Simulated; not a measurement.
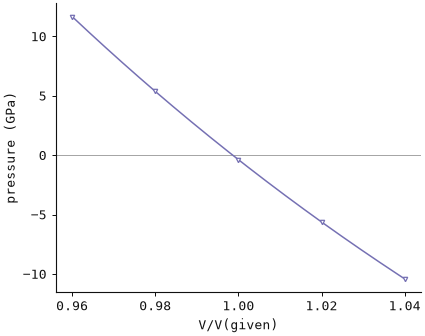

The picture above shows the pressure against V/V(given) for C, space group C2/m (No. 12).

Cell as given: a = 2.456 Å, b = 2.456 Å, c = 3.765 Å, α = 108.50°, β = 108.50°, γ = 60.00°; 2 atoms.

Method: periodic Kohn-Sham DFT of a crystal at fixed atoms, scaled to the stated factor times the given cell; pressure positive in compression. Level: r2SCAN.

method all-electron LAPW; relativity scalar; k mesh 16×16×9; occupations Fermi–Dirac; smearing width 0.03 eV; basis error target 0.25 (meV/atom); nucleus Gaussian.

V(given) is 9.15 Å³/atom.

Give the values behind the plot as a table.

```tsv
V/V(given)	pressure (GPa)
0.96	11.7
0.98	5.4
1.00	-0.4
1.02	-5.6
1.04	-10.4
```

Note: shape and atomic fractions are frozen while scaling, which makes layered, chain and framework solids too stiff.

Run times: 5 timed runs behind this (inputs of 2 atoms) needed 50 to 61 s of wall time each (median 51 s), on one thread (processor not recorded). The program was a development build.
